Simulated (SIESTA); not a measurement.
# Energy of AgI along an even scaling of the cell

System: AgI (F-43m, 2 atoms in the cell).
Method: Kohn-Sham DFT of a periodic cell, LDA, PseudoDojo 0.4 standard, converted to PSML, no spin polarisation (SIESTA 5.4.2).

The 7 runs differ only in the geometry, by an even scaling of the cell at fixed fractional positions. The structure derives from an entry of the Crystallography Open Database.

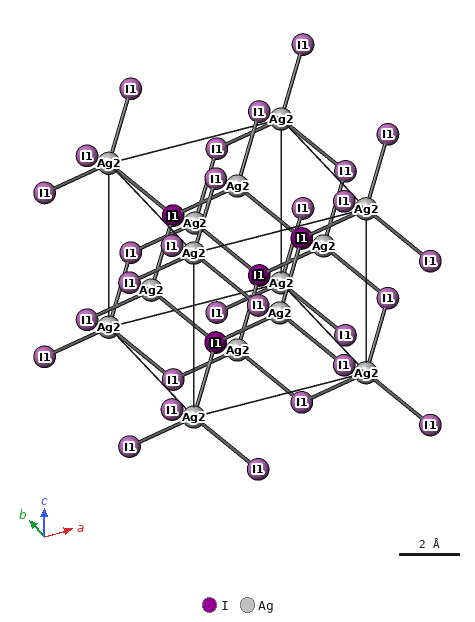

Figure 1. The structure of run 4 (ball-and-stick view of the cell 4 times as large as that of the calculation, set on its symmetry axes, seen at an oblique angle; neighbours outside the cell are drawn fainter; atoms are numbered from 1 in the order of the input). An atom can appear more than once, as a periodic image.

## Input of run 4
```
SystemName                      AgI
SystemLabel                     AgI
NumberOfSpecies                 2
NumberOfAtoms                   2
%block ChemicalSpeciesLabel
  1  53 I
  2  47 Ag
%endblock ChemicalSpeciesLabel

LatticeConstant                 1.0 Ang
%block LatticeVectors
     0.0000000000     3.2365000000     3.2365000000
     3.2365000000     0.0000000000     3.2365000000
     3.2365000000     3.2365000000     0.0000000000
%endblock LatticeVectors
AtomicCoordinatesFormat         Fractional
%block AtomicCoordinatesAndAtomicSpecies
     0.7500000000     0.7500000000     0.7500000000  1  I
     0.0000000000     0.0000000000     0.0000000000  2  Ag
%endblock AtomicCoordinatesAndAtomicSpecies

%block kgrid.MonkhorstPack
    7   0   0  0.0
    0   7   0  0.0
    0   0   7  0.0
%endblock kgrid.MonkhorstPack
XC.Functional                   LDA
XC.Authors                      PW92
PAO.BasisSize                   DZP
PAO.EnergyShift                 0.003 Ry
Mesh.Cutoff                     800 Ry
OccupationFunction              FD
ElectronicTemperature           0.05 eV
MaxSCFIterations                120
SCF.MustConverge                false
SCF.Mixer.Method                Pulay
SCF.Mixer.Weight                0.25
SCF.Mixer.History               8
SCF.DM.Tolerance                5.0e-05
SCF.H.Tolerance                 1.0e-03 eV
WriteForces                     true
Charge.Mulliken                 end
%block PAO.Basis
  Ag 5
  n=4 0 2
    2.727 0.000
  n=5 0 2
    7.811 0.000
  n=4 1 2
    3.107 0.000
  n=5 1 1
    7.811
  n=4 2 2
    5.129 0.000
%endblock PAO.Basis
```

Command:
```bash
siesta < AgI.fdf > AgI.out 2>&1
```

Run 5 differs from it as follows:
```diff
-     0.0000000000     3.2365000000     3.2365000000
-     3.2365000000     0.0000000000     3.2365000000
-     3.2365000000     3.2365000000     0.0000000000
+     0.0000000000     3.2579343995     3.2579343995
+     3.2579343995     0.0000000000     3.2579343995
+     3.2579343995     3.2579343995     0.0000000000
```

## Results, with one run withheld

| run | volume per atom (Å³) | free energy per atom, from the lowest run given (meV) | pressure (GPa) | gap on the mesh (eV) |
| --- | --- | --- | --- | --- |
| 1 | 31.868 | 1.82 | 0.91 | 1.50 |
| 2 | 32.546 | 0.00 | −0.02 | 1.48 |
| 3 | 33.224 | 1.87 | −0.83 | 1.46 |
| 4 | 33.902 | 6.98 | −1.55 | 1.45 |
| 5 | 34.580 | ? | ? | ? |
| 6 | 35.258 | 25.38 | −2.73 | 1.42 |
| 7 | 35.936 | 37.99 | −3.21 | 1.40 |

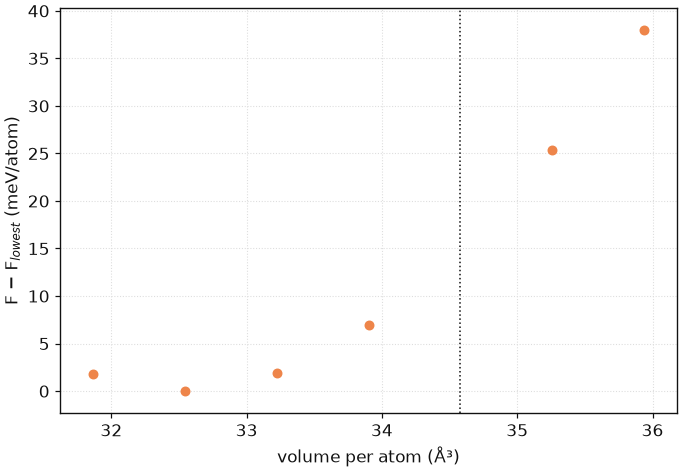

Figure 2. Free energy per atom of the runs given; the dotted line marks run 5.

Estimate the energy of run 5 from the others.

A cubic polynomial in V^(−2/3) (the Birch–Murnaghan form), fitted to the 6 runs given, misses them by under 0.01 meV per atom. With x = V^(−2/3) − 0.09577 Å⁻², it reads F = 5.4964 − 4607.4 x + 9.4916e+05 x² + 6.5961e+06 x³ (meV per atom). At run 5 it gives 14.94 meV per atom, and the run itself gives 14.93. The slope of the fit gives a pressure −dF/dV of −2.19 GPa there, and the run prints −2.18 GPa. The fit has its minimum at 32.527 Å³ per atom, where V d²F/dV² gives 42 GPa: the bulk modulus at this level, since symmetry fixes the shape and the positions. The gap on the mesh goes, without turning, from 1.50 eV in run 1 to 1.40 eV in run 7; run 5 has 1.43 eV. These are gaps of this functional on this mesh, which can miss the band edges; they aren't the measured gap.

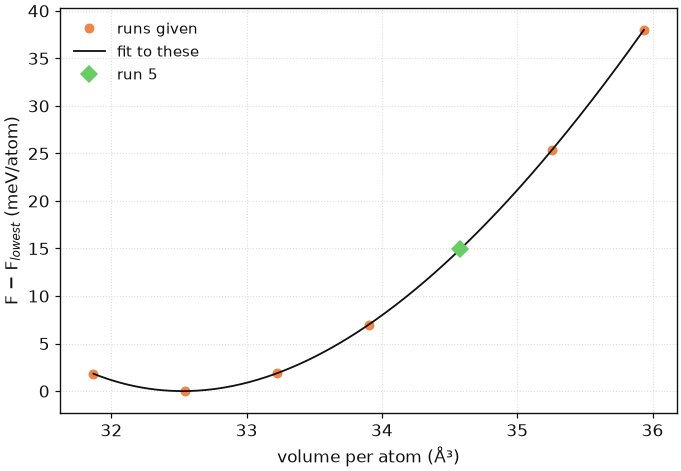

Figure 3. The fit and the withheld run.

## Some lines of the output (run 5)
```
[...]
outcell: Cell volume (Ang**3)        :     69.1603
stepf: Fermi-Dirac step function
siesta: Etot    =     -4569.105163
siesta: FreeEng =     -4569.105215
        iscf     Eharris(eV)        E_KS(eV)     FreeEng(eV)     dDmax    Ef(eV) dHmax(eV)
siesta: E_KS(eV) =            -4571.0815
siesta: E_KS - E_eggbox =     -4571.0815
siesta: Etot    =     -4571.081537
siesta: FreeEng =     -4571.081537
siesta:         Fermi =      -4.237013
siesta: Cell volume =         69.160321 Ang**3
    Orbital volume contribution        =           1.739467 eV
```

Notes: Points of doubt noted for this run: mulliken charges of long orbitals. With a small basis of atomic orbitals these values can differ much from converged plane-wave results.

Run times: 7 timed runs behind this (LDA single point; inputs of 2 atoms) took 20 to 25 s of wall time each (median 22 s), on one thread of Arm Neoverse V1. Launch command of the longest: `siesta AgI.fdf > AgI.out 2>&1`. The hosts were shared with other jobs.
